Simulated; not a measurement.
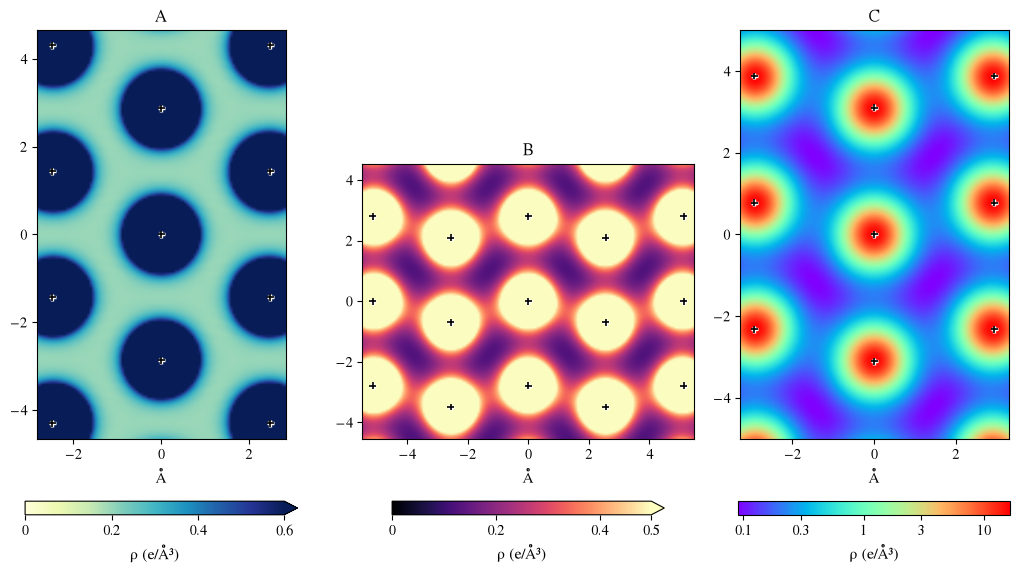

The valence charge density (pseudo) of 3 systems, each on a plane through atoms (crosses mark nuclei in the plane).

All numbers below come from DFT PBEsol, scalar-relativistic, plane waves, PAW.

System 1: Ti, the (001) plane of the conventional cell. Space group C2/m; computed without spin polarisation.

```xyz
12
Lattice="-4.0600 2.0300 2.0300 0.0000 -2.0300 2.0300 8.4582 7.9509 7.9509" Properties=species:S:1:pos:R:3 pbc="T T T"
Ti    2.3682    4.9059    6.9359
Ti    4.3982    4.9059    4.9059
Ti    0.0000    5.0750    5.0750
Ti    2.0300    3.0450    5.0750
Ti    2.3682    6.9359    8.9659
Ti    4.3982    6.9359    6.9359
Ti   -2.0300    1.0150    3.0450
Ti    0.0000    1.0150    1.0150
Ti    4.3982    8.9659    8.9659
Ti    6.4282    6.9359    8.9659
Ti    0.0000    3.0450    3.0450
Ti    2.0300    1.0150    3.0450
```

System 2: Sn, the (010) plane of the conventional cell. Space group I4₁/amd; a structure from a database of computed crystals, not necessarily the ambient phase; changed on purpose from its base cell (strain +0.000 along x and y, -0.030 along z, atoms carried along).

```yaml
crystal:
  lattice:
    - [5.88028, 0.00000, 0.00000]
    - [0.00000, 5.88028, 0.00000]
    - [0.00000, 0.00000, 3.10265]
  atoms:
    - { symbol: Sn, position: [0.00000, 0.50000, 0.25000] }
    - { symbol: Sn, position: [0.50000, 0.00000, 0.75000] }
    - { symbol: Sn, position: [0.00000, 0.00000, 0.00000] }
    - { symbol: Sn, position: [0.50000, 0.50000, 0.50000] }
```

System 3: Ge, the (100) plane of the conventional cell. Space group I4₁/amd; a cell that goes back to a database of computed crystals (as listed there, or changed since), not necessarily the ambient phase.

```
CELL_PARAMETERS angstrom
5.12603 0.00000 0.00000
0.00000 5.12603 0.00000
0.00000 0.00000 2.79332
ATOMIC_POSITIONS crystal
Ge 0.50000 0.00000 0.25000
Ge 0.00000 0.50000 0.75000
Ge 0.00000 0.00000 0.50000
Ge 0.50000 0.50000 0.00000
```

Q: Match each panel to its system.

A: Panel A is system 1, Ti: the plane holds Ti. Ti–Ti (2.87 Å): the density is about 0.2 e/Å³ at the midpoint. Panel B is system 3, Ge: the plane holds Ge. Ge–Ge (2.66 Å): ρ at the midpoint is about 0.34 e/Å³. Panel C is system 2, Sn: the plane holds Sn. Sn–Sn (3.04 Å): the density is about 0.24 e/Å³ at the midpoint.

Cost: 3 timed runs behind this (PBEsol single point; inputs of 2 to 6 atoms) took 24 to 66 s of wall time each, on 1 to 2 threads of Intel Xeon 6975P-C (Granite Rapids) or Intel Xeon Platinum 8259CL (Skylake/Cascade Lake). Launch command of the longest: `dft run input.yaml --threads 2 --pin off --max-ram 5120MiB --backend cpu --events-out ev --progress --plain --runs-dir out`. The hosts were shared, and the program was a development build.
